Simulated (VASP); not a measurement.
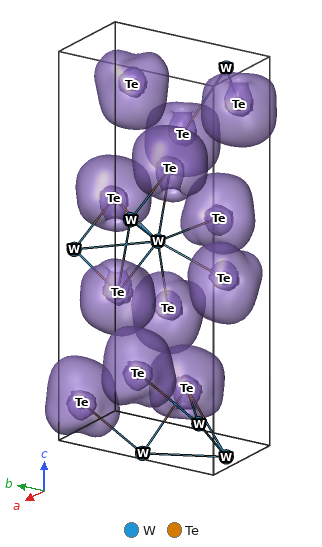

Te2W. Isosurface of the ELF at 0.7 (purple), seen at an oblique angle. Only the valence region is drawn (cores and ρ < 0.01 e/Å³ removed). Sticks mark near contacts.

Space group Pmn2₁; computed pressure about 3 GPa in this cell.

Theory: VASP, Kohn-Sham DFT of a periodic cell, PBE, VASP PAW PBE potentials, recommended.

In a PAW calculation such maps are meaningful between the atoms, not at the nuclei.

What do the ELF domains correspond to?

Answer. At this value the surface marks out eight regions wrapped around Te (the valence shell of each), counted in one cell of 12 atoms. Any copies at cell faces, edges or corners count once. Profiles from the grid: Te–W (2.71 Å): the ELF is about 0.55 at the midpoint. W–W (2.86 Å): the ELF reaches about 0.55 near the midpoint.

The PBE single point behind this (12 atoms in its input) took 9.6 min (wall time) on one MPI rank of Intel Xeon 6975P-C (Granite Rapids). The command was `mpirun -np 1 vasp_std > vasp.out`. The host was shared with other jobs, which can slow a run.
